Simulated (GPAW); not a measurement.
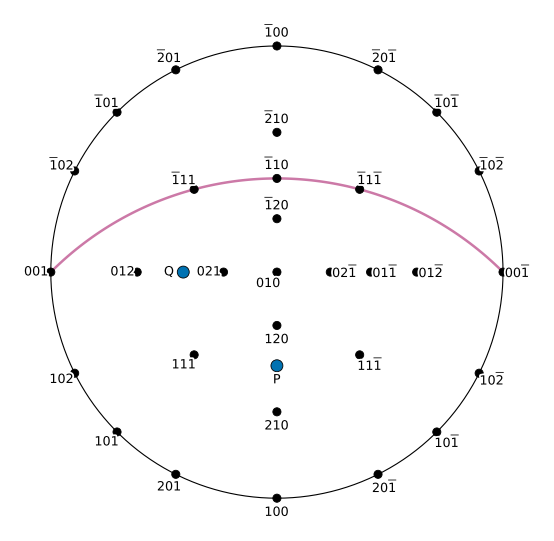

Stereographic projection of plane normals (upper hemisphere) centred on (0 1 0). Crystal: MgO₂, a cell listed in the Materials Project, as set up for an electronic-structure calculation. Symmetry computed with spglib at a tolerance of 0.002 Å; standard conventional cell.

a = 4.829 Å, b = 4.829 Å, c = 4.829 Å, α = 90.00°, β = 90.00°, γ = 90.00°.

### Index the poles marked P, Q.

P is (1 1 0), 45.0° from the centre; Q is (0 1 1), 45.0° from the centre.

### Which zone does the coloured great circle trace?

The zone [1 1 0]: its poles satisfy h + k = 0.

### What is the angle between the normals of (−1 0 0) and (1 0 0), and what are their d_hkl = 1/|g|?

180.0°; d = 4.829 Å and 4.829 Å.

The PBE single point behind this (12 atoms in its input) took 3 min on one thread of Intel Xeon Platinum 8559C (Emerald Rapids). The host was shared with other jobs, which can slow a run.
